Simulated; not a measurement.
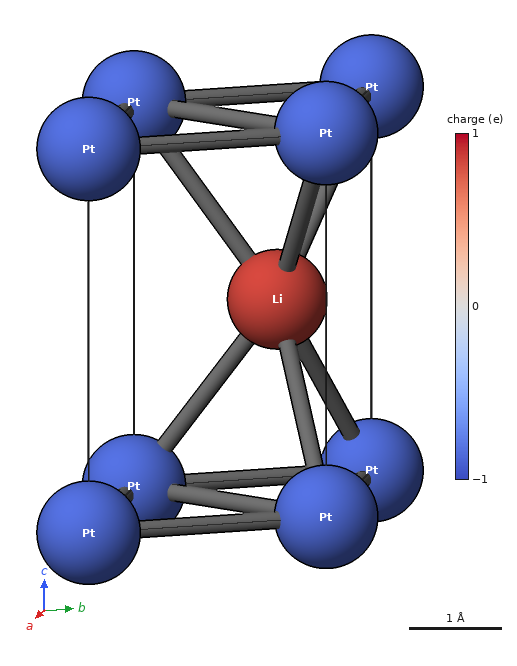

Crystal structure, ball-and-stick style, seen slightly off an axis. One simulation cell is framed, with atoms on its boundary repeated. The atoms of this LiPt cell are coloured by their Bader charge.

Level of theory and settings: DFT, PAW plane waves, PBEsol, cutoff 420 eV, k-point mesh 11×11×6, Methfessel-Paxton smearing of 0.012 eV, no spin polarisation.

Question: Who donates electrons here and who accepts them?

Answer: Most positive: Li; most negative: Pt. Charges: about Li +0.8 e; Pt -0.8 e.

The geometry is that of a structure as deposited in the Crystallography Open Database, scaled to 103.4 % of the listed volume, without relaxation. A calculation with the program used it as input.

At this level of theory the cell isn't at rest (stretched, at -5 GPa), so its distances can differ from those at equilibrium, the more so the softer the solid.

The run behind this (2 atoms in its input) needed 19 s (wall time) on one thread (processor not recorded). Launch command: `dft run input.yaml --threads 1 --pin off --max-ram 2560MiB --backend cpu --events-out ev --progress --plain --runs-dir out`. The program was a development build.
